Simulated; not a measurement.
# Geometry relaxation, with input and output: Cu27O14 (part 1 of 4)

- system: Cu27O14 (defect cell, 41 atoms in the cell)
- method: DFT r2SCAN, scalar-relativistic, plane waves, PAW, spin-polarised

The structure derives from a Materials Project entry. It belongs to a series of runs on one base structure; here: Cu vacancy (site c), charge +0, atoms relaxed at the host's cell.

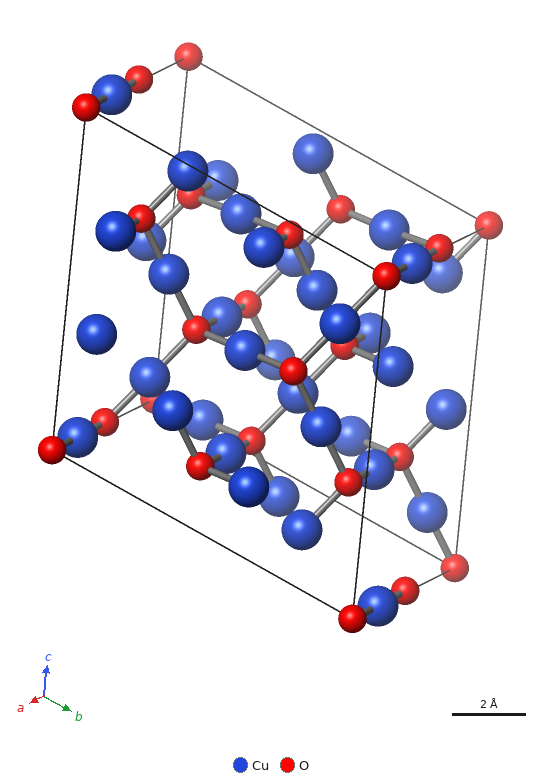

Fig. 1: The starting structure (ball-and-stick view of the cell of the calculation, seen slightly off an axis). Near neighbours in the crystal (not all of them lie inside the picture): Cu has 2 O at 1.74 to 1.95 Å; O has 3 Cu at 1.74 to 1.95 Å; O has 4 Cu at 1.84 Å.

## Input
```yaml
crystal:
  lattice:
    - [4.2463294841, 4.2463294841, 4.2463294841]
    - [0.0, -8.4926589682, 4.2463294841]
    - [4.2463294841, 0.0, -8.4926589682]
  atoms:
    - { symbol: Cu, position: [0.5357142857, 0.6428571429, 0.7142857143] }
    - { symbol: Cu, position: [0.8214285714, 0.7857142857, 0.4285714286] }
    - { symbol: Cu, position: [0.1071428571, 0.9285714286, 0.1428571429] }
    - { symbol: Cu, position: [0.6785714286, 0.2142857143, 0.5714285714] }
    - { symbol: Cu, position: [0.9642857143, 0.3571428571, 0.2857142857] }
    - { symbol: Cu, position: [0.25, 0.5, 0.0] }
    - { symbol: Cu, position: [0.5357142857, 0.1428571429, 0.2142857143] }
    - { symbol: Cu, position: [0.6785714286, 0.7142857143, 0.0714285714] }
    - { symbol: Cu, position: [0.9642857143, 0.8571428571, 0.7857142857] }
    - { symbol: Cu, position: [0.25, 0.0, 0.5] }
    - { symbol: Cu, position: [0.8214285714, 0.2857142857, 0.9285714286] }
    - { symbol: Cu, position: [0.1071428571, 0.4285714286, 0.6428571429] }
    - { symbol: Cu, position: [0.3928571429, 0.5714285714, 0.3571428571] }
    - { symbol: Cu, position: [0.3214285714, 0.7857142857, 0.9285714286] }
    - { symbol: Cu, position: [0.4642857143, 0.3571428571, 0.7857142857] }
    - { symbol: Cu, position: [0.75, 0.5, 0.5] }
    - { symbol: Cu, position: [0.0357142857, 0.6428571429, 0.2142857143] }
    - { symbol: Cu, position: [0.6071428571, 0.9285714286, 0.6428571429] }
    - { symbol: Cu, position: [0.8928571429, 0.0714285714, 0.3571428571] }
    - { symbol: Cu, position: [0.1785714286, 0.2142857143, 0.0714285714] }
    - { symbol: Cu, position: [0.75, 1.0, 1.0] }
    - { symbol: Cu, position: [0.8928571429, 0.5714285714, 0.8571428571] }
    - { symbol: Cu, position: [0.1785714286, 0.7142857143, 0.5714285714] }
    - { symbol: Cu, position: [0.4642857143, 0.8571428571, 0.2857142857] }
    - { symbol: Cu, position: [0.0357142857, 0.1428571429, 0.7142857143] }
    - { symbol: Cu, position: [0.3214285714, 0.2857142857, 0.4285714286] }
    - { symbol: Cu, position: [0.6071428571, 0.4285714286, 0.1428571429] }
    - { symbol: O, position: [0.5115917572, 0.0078169629, 0.0131277764], spin: 0.5 }
    - { symbol: O, position: [0.6428571429, 0.5714285714, 0.8571428571] }
    - { symbol: O, position: [0.9285714286, 0.7142857143, 0.5714285714] }
    - { symbol: O, position: [0.2142857143, 0.8571428571, 0.2857142857] }
    - { symbol: O, position: [0.7857142857, 0.1428571429, 0.7142857143] }
    - { symbol: O, position: [0.0714285714, 0.2857142857, 0.4285714286] }
    - { symbol: O, position: [0.3571428571, 0.4285714286, 0.1428571429] }
    - { symbol: O, position: [0.1428571429, 0.5714285714, 0.8571428571] }
    - { symbol: O, position: [0.2629837538, 0.1315504072, 0.6995252521], spin: 0.5 }
    - { symbol: O, position: [0.5714285714, 0.2857142857, 0.4285714286] }
    - { symbol: O, position: [0.8571428571, 0.4285714286, 0.1428571429] }
    - { symbol: O, position: [0.4285714286, 0.7142857143, 0.5714285714] }
    - { symbol: O, position: [0.7142857143, 0.8571428571, 0.2857142857] }
    - { symbol: O, position: [1.0, 0.0, 0.0] }
  host:
    lattice:
      - [4.2463294841, 0.0, 0.0]
      - [0.0, 4.2463294841, 0.0]
      - [0.0, 0.0, 4.2463294841]
    atoms:
      - { symbol: Cu, position: [0.25, 0.25, 0.75] }
      - { symbol: Cu, position: [0.75, 0.25, 0.25] }
      - { symbol: Cu, position: [0.25, 0.75, 0.25] }
      - { symbol: Cu, position: [0.75, 0.75, 0.75] }
      - { symbol: O, position: [0.5, 0.5, 0.5] }
      - { symbol: O, position: [0.0, 0.0, 0.0] }
basis:
  ecutwfc: 500
  xc_grid: 3
kpoints:
  mp_grid: { grid: [2, 2, 2], shift: [0.5, 0.5, 0.5] }
hamiltonian:
  xc: r2scan
scf:
  occupations: { method: gaussian, width: 0.01 }
output:
  forces: true
  stress: false
  eigenvalues: true
  populations: true
  charged_corrections:
    defect_position: [0.39285714, 0.07142857, 0.85714286]
    epsilon: [[9.1658, 0.0, 0.0], [0.0, 9.1658, 0.0], [0.0, 0.0, 9.1658]]
  write_density: true
  write_potential: true
  elf: true
  volumetric_format: npy
magnetization:
  spin_polarized: true
relax:
  adjacent_minimum: "off"
  f_tol: 0.025
  max_steps: 45
```

Hardware: 8 threads of Intel Xeon (Granite Rapids), 32 GiB of memory available, shared host.

Launched with:
```bash
dft run input.yaml --threads 8 --pin off --max-ram 20480MiB --backend cpu --events-out ev --progress --plain --runs-dir out
```

## What the program printed
```
Engine: dft, x86_64-unknown-linux-gnu
Pseudopotentials: kind: paw
Pseudopotential: Cu, paw, valence charge 19, recommended cutoff 500 eV (meta_gga), Cu.paw
Pseudopotential: O, paw, valence charge 6, recommended cutoff 500 eV (meta_gga), O.paw
Functional definition: r2SCAN
  parameter k0 = 0.174
  parameter k1 = 0.065
  parameter a1 = 4.9479
  exchange = r2scan_x(k0 = k0, k1 = k1, a1 = a1)
  correlation = r2scan_c
Crystal: 41 atoms, lattice volume = 535.968 Å³
Basis set: ecut = 500 eV, 13605 PW (Γ), exchange–correlation on 162×216×216 points (27 copies of the dense FFT grid, shifted against one another)
Bands: 359, of which v1, the nominal top of the filled ones, is band 299 counted from 1 (298 counted from 0)
Symmetry: 1 space group operations
Space group: P1 (ITA 1), of the structure as read, at distance tolerance 8.1e-5 Å
Magnetic group: BNS 1.1 (UNI 1), of the structure as read, at distance tolerance 8.1e-5 Å
k-points: 4 of 8 (time reversal used)
Non-local potential: Cu, projectors of the file, l = 0: 3, l = 1: 2, l = 2: 3, l = 3: 1
Non-local potential: O, projectors of the file, l = 0: 2, l = 1: 2, l = 2: 1
PAW form: soft (Blöchl's): semilocal exchange-correlation on the pseudo side does not see the compensation charge
PAW frozen core: Cu, regenerated for the run's functional (the file was generated under x = pbe(κ = 0.804, μ = 0.2195149727645171), c = pbe(β = 0.06672455060314922))
PAW frozen core: O, regenerated for the run's functional (the file was generated under x = pbe(κ = 0.804, μ = 0.2195149727645171), c = pbe(β = 0.06672455060314922))
PAW one-centre angular grid: Cu, 590 points (default); XC on 160 Gauss nodes
PAW one-centre angular grid: O, 302 points (default); XC on 160 Gauss nodes
Initial density: superposition of atomic densities (chi_scale 0.1, normalization cell, long waves kept (reshape's long-wave potential 0.18 eV rms))
Starting moments: Σ|m| = 1 μB on 2 of 41 sites
Initial wavefunctions: pseudopotential atomic-orbital guess
Functional: x = r2scan, c = r2scan; τ floored in thin density (d = 2e-4 eV/Å³)
iter 1 solved again at ethr=1.25e-3 eV; its pass at ethr=3.10e-3 eV (dr2=7.45e0 eV) is discarded
SCF iter   1: F=—  HF=-186982.973555 eV  |F-HF|=—  |Δ(HF+E_count)|=         —  Δρ=2.89e-2 (↑2.89e-2 ↓2.67e-2)  dr2=7.54e0  dr2_τ=7.82e-2  dr2_m=1.95e-1  M=0.552 μB ∫|m|=0.742 μB  β_m=0.30  ethr=1.25e-3  ⟨swp⟩=2.0  Hψ=12273  notcnv=0
preconditioner: auto → Kerker (q_TF=auto, 2.778 Å⁻¹)  [metal: Δε(μ)=0.007 eV  Ē_g=10.531 eV  σ=0.010 eV  W_gap=0.37  n_scr=194 (ndim 8)  ℏωp=31.3 eV  f_vac=0.030  D(μ)=38.38/eV (n_scr^D=404)]
spin=Collinear: Kerker preconditioning applied to the charge; magnetization (m = ρ↑ − ρ↓) channel mixes plain (no charge-response kernel on spin).
SCF iter   2: F=—  HF=-186984.521163 eV  |F-HF|=—  |Δ(HF+E_count)|=    1.55e0  Δρ=1.99e-2 (↑1.99e-2 ↓1.99e-2)  dr2=2.92e0  dr2_τ=5.16e-2  dr2_m=1.37e-1  M=0.500 μB ∫|m|=0.670 μB  β_m=0.30  ethr=1.25e-3  ⟨swp⟩=2.2  Hψ=4461  notcnv=0  κ⁻¹=1.0e0(r=1)
preconditioner: auto → Resta (q_TF=auto, 2.778 Å⁻¹)  ε∞=9.9  [insulator: Δε(μ)=0.016 eV  Ē_g=10.467 eV  σ=0.010 eV  W_gap=0.73  n_scr=194 (ndim 8)  ℏωp=31.3 eV  f_vac=0.031  D(μ)=17.60/eV (n_scr^D=126)  ε∞_Penn≈9.9]
spin=Collinear: Resta preconditioning applied to the charge; magnetization (m = ρ↑ − ρ↓) channel mixes plain (no charge-response kernel on spin).
SCF iter   3: F=—  HF=-186985.694657 eV  |F-HF|=—  |Δ(HF+E_count)|=    1.17e0  Δρ=1.31e-2 (↑1.26e-2 ↓1.31e-2)  dr2=1.21e0  dr2_τ=1.58e-2  dr2_m=8.53e-2  M=0.500 μB ∫|m|=0.650 μB  β_m=0.30  ethr=4.88e-4  ⟨swp⟩=2.0  Hψ=3360  notcnv=0  defer=427  κ⁻¹=1.6e-1(r=2)
SCF iter   4: F=—  HF=-186986.547701 eV  |F-HF|=—  |Δ(HF+E_count)|=   8.53e-1  Δρ=7.70e-3 (↑6.51e-3 ↓7.70e-3)  dr2=4.71e-1  dr2_τ=3.24e-3  dr2_m=5.43e-2  M=0.500 μB ∫|m|=0.642 μB  β_m=0.30  ethr=2.02e-4  ⟨swp⟩=2.1  Hψ=3915  notcnv=0  defer=427  κ⁻¹=5.7e-2(r=3)
SCF iter   5: F=—  HF=-186986.647926 eV  |F-HF|=—  |Δ(HF+E_count)|=   1.00e-1  Δρ=3.79e-3 (↑3.05e-3 ↓3.79e-3)  dr2=1.01e-1  dr2_τ=9.37e-4  dr2_m=3.34e-2  M=0.500 μB ∫|m|=0.632 μB  β_m=0.30  ethr=7.88e-5  ⟨swp⟩=2.5  Hψ=4575  notcnv=0  defer=423  κ⁻¹=1.2e-2(r=4)
SCF iter   6: F=—  HF=-186986.628981 eV  |F-HF|=—  |Δ(HF+E_count)|=   1.89e-2  Δρ=2.47e-3 (↑2.45e-3 ↓2.47e-3)  dr2=2.71e-2  dr2_τ=6.57e-4  dr2_m=2.10e-2  M=0.500 μB ∫|m|=0.625 μB  β_m=0.30  ethr=1.68e-5  ⟨swp⟩=2.0  Hψ=4281  notcnv=0  defer=423  κ⁻¹=6.9e-4(r=5)
SCF iter   7: F=—  HF=-186986.662050 eV  |F-HF|=—  |Δ(HF+E_count)|=   3.31e-2  Δρ=2.10e-3 (↑2.10e-3 ↓1.67e-3)  dr2=1.07e-2  dr2_τ=2.72e-4  dr2_m=1.32e-2  M=0.500 μB ∫|m|=0.619 μB  β_m=0.30  ethr=4.54e-6  ⟨swp⟩=3.1  Hψ=3966  notcnv=0  defer=423  κ⁻¹=2.6e-4(r=6)
SCF iter   8: F=—  HF=-186986.672474 eV  |F-HF|=—  |Δ(HF+E_count)|=   1.04e-2  Δρ=1.75e-3 (↑1.75e-3 ↓1.39e-3)  dr2=1.09e-2  dr2_τ=1.76e-4  dr2_m=8.45e-3  M=0.500 μB ∫|m|=0.614 μB  β_m=1.20  ethr=1.79e-6  ⟨swp⟩=2.1  Hψ=3945  notcnv=0  defer=423
Mixer restart at iter 8: flushing history
spin-set hold released at iteration 8 (site moments contracting): the magnetisation degrees of freedom join the quasi-Newton model from the next iteration; the mixer history was flushed
SCF iter   9: F=—  HF=-186986.674753 eV  |F-HF|=—  |Δ(HF+E_count)|=   2.28e-3  Δρ=5.47e-4 (↑5.46e-4 ↓5.47e-4)  dr2=4.16e-3  dr2_τ=8.42e-5  dr2_m=2.11e-4  M=0.500 μB ∫|m|=0.596 μB  β_m=1.20  ethr=1.79e-6  ⟨swp⟩=2.0  Hψ=3993  notcnv=0  defer=423  κ⁻¹=1.0e0(r=1)
SCF iter  10: F=—  HF=-186986.675451 eV  |F-HF|=—  |Δ(HF+E_count)|=   6.99e-4  Δρ=3.74e-4 (↑3.74e-4 ↓3.30e-4)  dr2=2.16e-3  dr2_τ=7.01e-6  dr2_m=2.98e-5  M=0.500 μB ∫|m|=0.589 μB  β_m=1.20  ethr=6.98e-7  ⟨swp⟩=2.0  Hψ=3922  notcnv=0  defer=423  κ⁻¹=6.6e-2(r=2)
SCF iter  11: F=—  HF=-186986.676315 eV  |F-HF|=—  |Δ(HF+E_count)|=   8.63e-4  Δρ=1.21e-4 (↑1.21e-4 ↓1.17e-4)  dr2=4.55e-4  dr2_τ=3.83e-6  dr2_m=7.03e-6  M=0.500 μB ∫|m|=0.591 μB  β_m=1.20  ethr=3.62e-7  ⟨swp⟩=2.0  Hψ=3989  notcnv=0  defer=423  κ⁻¹=3.8e-2(r=3)
SCF iter  12: F=—  HF=-186986.676776 eV  |F-HF|=—  |Δ(HF+E_count)|=   4.62e-4  Δρ=9.55e-5 (↑8.97e-5 ↓9.55e-5)  dr2=2.25e-4  dr2_τ=5.38e-7  dr2_m=8.46e-7  M=0.500 μB ∫|m|=0.594 μB  β_m=1.20  ethr=7.63e-8  ⟨swp⟩=2.0  Hψ=3877  notcnv=0  defer=423  κ⁻¹=9.5e-3(r=4)
SCF iter  13: F=—  HF=-186986.676893 eV  |F-HF|=—  |Δ(HF+E_count)|=   1.16e-4  Δρ=7.26e-5 (↑6.79e-5 ↓7.26e-5)  dr2=1.50e-4  dr2_τ=3.90e-7  dr2_m=1.31e-6  M=0.500 μB ∫|m|=0.595 μB  β_m=1.20  ethr=3.76e-8  ⟨swp⟩=2.0  Hψ=2571  notcnv=0  defer=423  κ⁻¹=9.7e-4(r=5)
SCF iter  14: F=—  HF=-186986.676993 eV  |F-HF|=—  |Δ(HF+E_count)|=   1.00e-4  Δρ=4.29e-5 (↑3.54e-5 ↓4.29e-5)  dr2=4.42e-5  dr2_τ=1.72e-7  dr2_m=4.25e-7  M=0.500 μB ∫|m|=0.598 μB  β_m=1.20  ethr=2.51e-8  ⟨swp⟩=2.0  Hψ=4754  notcnv=0  defer=423  κ⁻¹=3.0e-4(r=6)
SCF iter  15: F=—  HF=-186986.676978 eV  |F-HF|=—  |Δ(HF+E_count)|=   1.50e-5  Δρ=2.82e-5 (↑2.72e-5 ↓2.82e-5)  dr2=1.64e-5  dr2_τ=1.06e-7  dr2_m=2.06e-7  M=0.500 μB ∫|m|=0.599 μB  β_m=1.20  ethr=7.40e-9  ⟨swp⟩=2.0  Hψ=3135  notcnv=0  defer=423  κ⁻¹=2.3e-4(r=7)
SCF iter  16: F=-186986.676991 eV  HF=-186986.676976 eV  |F-HF|=1.50e-5  |Δ(HF+E_count)|=   2.18e-6  Δρ=2.24e-5 (↑1.85e-5 ↓2.24e-5)  dr2=4.07e-6  dr2_τ=1.72e-8  dr2_m=4.07e-8  M=0.500 μB ∫|m|=0.599 μB  ethr=2.62e-9  ⟨swp⟩=13.0  Hψ=26243  notcnv=0
SCF 1 converged in 16 iterations: F = -186986.676991 eV  dr2 = 4.07e-6
  greatest PAW one-centre occupation: 1.000 electrons in one spin orbital (limit 2), on the Cu atom at site 18 (counted from 0), in its partial waves of l = 0
relax step   1: F+E_penalty+E_count = -186986.67699072 eV  Δ(F+E_penalty+E_count) = +0.000e0 eV  max|allowed force component| = 2.112e0 eV/Å  Δτ_max = 0.0000 Å  (16 SCF iters, dr2 threshold 1.56e-5 eV, accepted)
Initial density: handed on by an earlier stage of this run
Starting moments: Σ|m| = 1 μB on 2 of 41 sites; this step starts from the density that it was given
Initial wavefunctions: those handed on with the density
iter 1 solved again at ethr=9.23e-6 eV; its pass at ethr=3.10e-3 eV (dr2=5.51e-2 eV) is discarded
SCF iter   1: F=—  HF=-186986.635800 eV  |F-HF|=—  |Δ(HF+E_count)|=         —  Δρ=2.91e-3 (↑2.91e-3 ↓2.33e-3)  dr2=5.46e-2  dr2_τ=2.02e-1  dr2_m=5.43e-3  M=0.500 μB ∫|m|=0.609 μB  β_m=1.20  ethr=9.23e-6  ⟨swp⟩=2.0  Hψ=9435  notcnv=0  defer=428
preconditioner: auto → Resta (q_TF=auto, 2.778 Å⁻¹)  ε∞=9.9  [insulator: Δε(μ)=0.019 eV  Ē_g=10.503 eV  σ=0.010 eV  W_gap=0.82  n_scr=194 (ndim 8)  ℏωp=31.3 eV  f_vac=0.049  D(μ)=13.52/eV (n_scr^D=96)  ε∞_Penn≈9.9]
spin=Collinear: Resta preconditioning applied to the charge; magnetization (m = ρ↑ − ρ↓) channel mixes plain (no charge-response kernel on spin).
SCF iter   2: F=—  HF=-186986.851417 eV  |F-HF|=—  |Δ(HF+E_count)|=   2.16e-1  Δρ=1.34e-3 (↑1.34e-3 ↓1.33e-3)  dr2=1.11e-2  dr2_τ=3.78e-4  dr2_m=4.39e-5  M=0.500 μB ∫|m|=0.599 μB  β_m=1.20  ethr=9.14e-6  ⟨swp⟩=3.8  Hψ=4949  notcnv=0  defer=428  κ⁻¹=1.0e0(r=1)
SCF iter   3: F=—  HF=-186986.853092 eV  |F-HF|=—  |Δ(HF+E_count)|=   1.67e-3  Δρ=9.82e-4 (↑9.68e-4 ↓9.82e-4)  dr2=6.98e-3  dr2_τ=1.51e-4  dr2_m=6.93e-6  M=0.500 μB ∫|m|=0.599 μB  β_m=1.20  ethr=1.86e-6  ⟨swp⟩=2.0  Hψ=4402  notcnv=0  defer=428  κ⁻¹=1.2e-2(r=2)
SCF iter   4: F=—  HF=-186986.854429 eV  |F-HF|=—  |Δ(HF+E_count)|=   1.34e-3  Δρ=6.14e-4 (↑6.10e-4 ↓6.14e-4)  dr2=2.49e-3  dr2_τ=6.63e-5  dr2_m=4.05e-6  M=0.500 μB ∫|m|=0.599 μB  β_m=1.20  ethr=1.17e-6  ⟨swp⟩=2.0  Hψ=3781  notcnv=0  defer=428  κ⁻¹=6.7e-3(r=3)
SCF iter   5: F=—  HF=-186986.855658 eV  |F-HF|=—  |Δ(HF+E_count)|=   1.23e-3  Δρ=1.28e-4 (↑1.28e-4 ↓1.27e-4)  dr2=2.41e-4  dr2_τ=3.24e-6  dr2_m=1.97e-7  M=0.500 μB ∫|m|=0.599 μB  β_m=1.20  ethr=4.17e-7  ⟨swp⟩=2.0  Hψ=4881  notcnv=0  defer=428  κ⁻¹=3.6e-4(r=4)
SCF iter   6: F=—  HF=-186986.855751 eV  |F-HF|=—  |Δ(HF+E_count)|=   9.26e-5  Δρ=8.86e-5 (↑7.90e-5 ↓8.86e-5)  dr2=1.18e-4  dr2_τ=4.95e-7  dr2_m=4.28e-7  M=0.500 μB ∫|m|=0.599 μB  β_m=1.20  ethr=4.04e-8  ⟨swp⟩=2.0  Hψ=3979  notcnv=0  defer=428  κ⁻¹=9.5e-5(r=5)
SCF iter   7: F=-186986.855742 eV  HF=-186986.855760 eV  |F-HF|=1.84e-5  |Δ(HF+E_count)|=   9.71e-6  Δρ=5.57e-5 (↑5.12e-5 ↓5.57e-5)  dr2=5.24e-5  dr2_τ=2.00e-7  dr2_m=7.30e-8  M=0.500 μB ∫|m|=0.599 μB  ethr=1.68e-8  ⟨swp⟩=13.2  Hψ=23269  notcnv=0
SCF 2 converged in 7 iterations: F = -186986.855742 eV  dr2 = 5.24e-5
[... from here on the iterations of each SCF are left out, up to the last one ...]
relax step   2: F+E_penalty+E_count = -186986.85574203 eV  Δ(F+E_penalty+E_count) = -1.788e-1 eV  max|allowed force component| = 1.486e0 eV/Å  Δτ_max = 0.0689 Å  (7 SCF iters, dr2 threshold 1.00e-4 eV, accepted)
[... from here on the SCF iterations and repeated set-up lines of each step are left out, up to the last step ...]
SCF 3 converged in 8 iterations: F = -186987.010185 eV  dr2 = 9.83e-5
relax step   3: F+E_penalty+E_count = -186987.01018550 eV  Δ(F+E_penalty+E_count) = -1.544e-1 eV  max|allowed force component| = 4.200e-1 eV/Å  Δτ_max = 0.1763 Å  (8 SCF iters, dr2 threshold 1.00e-4 eV, accepted)
SCF 4 converged in 8 iterations: F = -186987.027546 eV  dr2 = 6.64e-6
```

Time and hardware: the r2SCAN relaxation behind this (41 atoms in its input) took 5.7 min on 8 threads of Intel Xeon 6975P-C (Granite Rapids). The machine was shared, so the time is rough. The program was a development build.
